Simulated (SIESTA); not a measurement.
# A series of single points on Be

System: Be (P6₃/mmc, 2 atoms in the cell).
Method: Kohn-Sham DFT of a periodic cell, PBE, PseudoDojo 0.4 standard, converted to PSML, no spin polarisation (SIESTA 5.4.2).

The 7 runs differ only in the geometry, by an even scaling of the cell at fixed fractional positions. The structure derives from an entry of the Crystallography Open Database.

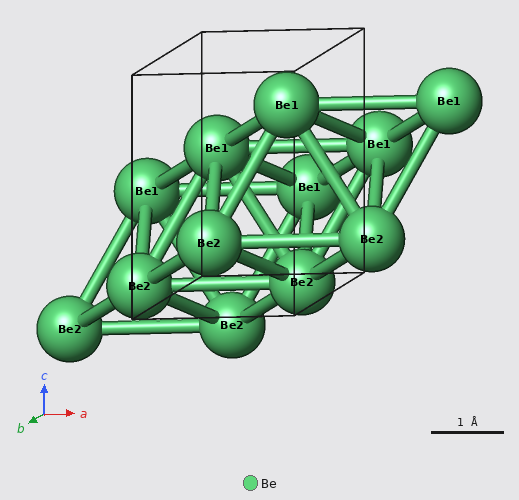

Figure 1. The structure of run 4 (ball-and-stick view of the cell of the calculation, repeated 2 × 3 × 1, seen at an oblique angle; atoms are numbered from 1 in the order of the input).

**Input of run 4**
```
SystemName                      Beryllium
SystemLabel                     Be
NumberOfSpecies                 1
NumberOfAtoms                   2
%block ChemicalSpeciesLabel
  1   4 Be
%endblock ChemicalSpeciesLabel

LatticeConstant                 1.0 Ang
%block LatticeVectors
     2.2853000000     0.0000000000     0.0000000000
    -1.1426500000     1.9791278553     0.0000000000
     0.0000000000     0.0000000000     3.5842000000
%endblock LatticeVectors
AtomicCoordinatesFormat         Ang
%block AtomicCoordinatesAndAtomicSpecies
     1.1426500001     0.6597092850     2.6881500000  1
    -0.0000000001     1.3194185703     0.8960500000  1
%endblock AtomicCoordinatesAndAtomicSpecies

%block kgrid.MonkhorstPack
   13   0   0  0.0
    0  13   0  0.0
    0   0   8  0.0
%endblock kgrid.MonkhorstPack
XC.Functional                   GGA
XC.Authors                      PBE
PAO.BasisSize                   DZP
PAO.EnergyShift                 0.003 Ry
Mesh.Cutoff                     800 Ry
OccupationFunction              FD
ElectronicTemperature           0.05 eV
MaxSCFIterations                120
SCF.MustConverge                false
SCF.Mixer.Method                Pulay
SCF.Mixer.Weight                0.25
SCF.Mixer.History               8
SCF.DM.Tolerance                5.0e-05
SCF.H.Tolerance                 1.0e-03 eV
WriteForces                     true
Charge.Mulliken                 end
%block PAO.PolarizationScheme
  Be non-perturbative
%endblock PAO.PolarizationScheme
%block PAO.Basis
  Be 3
  n=1 0 2
    2.105 0.000
  n=2 0 2
    8.861 0.000
  n=2 1 1
    8.861
%endblock PAO.Basis
```

Command:
```bash
siesta < Be.fdf > Be.out 2>&1
```

Run 3 differs from it as follows:
```diff
-     2.2853000000     0.0000000000     0.0000000000
-    -1.1426500000     1.9791278553     0.0000000000
-     0.0000000000     0.0000000000     3.5842000000
+     2.2699619540     0.0000000000     0.0000000000
+    -1.1349809770     1.9658447178     0.0000000000
+     0.0000000000     0.0000000000     3.5601442416
-     1.1426500001     0.6597092850     2.6881500000  1
-    -0.0000000001     1.3194185703     0.8960500000  1
+     1.1349809771     0.6552815725     2.6701081812  1
+    -0.0000000001     1.3105631453     0.8900360604  1
```

**Results, with one run withheld**

```csv
run,volume per atom (Å³),"free energy per atom, from the lowest run given (meV)",pressure (GPa)
1,7.619,4.02,5.51
2,7.781,0.00,2.58
3,7.943,?,?
4,8.105,0.08,−2.50
5,8.268,3.73,−4.69
6,8.430,9.51,−6.70
7,8.592,17.23,−8.51
```

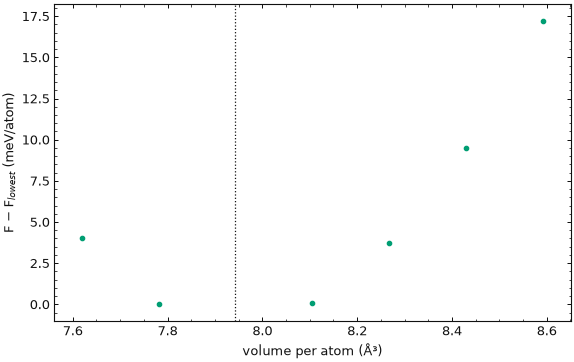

Figure 2. Free energy per atom of the runs given; the dotted line marks run 3.

Fit the runs given and predict run 3.

A cubic polynomial in V^(−2/3) (the Birch–Murnaghan form), fitted to the 6 runs given, misses them by at most 0.01 meV per atom. With x = V^(−2/3) − 0.24752 Å⁻², it reads F = 0.32456 − 828.06 x + 1.1052e+05 x² − 1.3742e+05 x³ (meV per atom). At run 3 it gives −1.23 meV per atom, and the run itself gives −1.24. The slope of the fit gives a pressure −dF/dV of −0.07 GPa there, and the run prints −0.07 GPa. The fit has its minimum at 7.938 Å³ per atom, where V d²F/dV² gives 123 GPa. Cell shape and fractional positions are held, so this is the stiffness under even scaling; the relaxed bulk modulus wasn't computed.

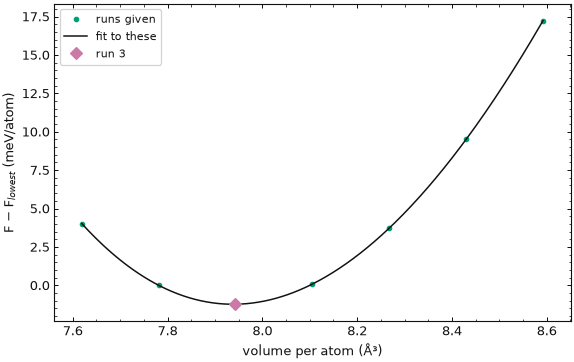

Figure 3. The fit and the withheld run.

**Some lines of the output (run 3)**
```
[...]
outcell: Cell volume (Ang**3)        :     15.8868
stepf: Fermi-Dirac step function
siesta: Etot    =      -758.957658
siesta: FreeEng =      -758.958789
        iscf     Eharris(eV)        E_KS(eV)     FreeEng(eV)     dDmax    Ef(eV) dHmax(eV)
siesta: E_KS(eV) =             -758.9582
siesta: E_KS - E_eggbox =      -758.9582
siesta: Etot    =      -758.958194
siesta: FreeEng =      -758.959397
siesta:         Fermi =     -16.719325
siesta: Cell volume =         15.886762 Ang**3
    Orbital volume contribution        =           2.532055 eV
```

Notes: Points of doubt noted for this run: mulliken charges of long orbitals. With a small basis of atomic orbitals these values can differ much from converged plane-wave results.

Run times: 7 timed runs behind this (PBE single point; inputs of 2 atoms) took 35 to 42 s of wall time each (median 39 s), on one thread of Arm Neoverse V1. Launch command of the longest: `siesta Be.fdf > Be.out 2>&1`. The hosts were shared with other jobs.
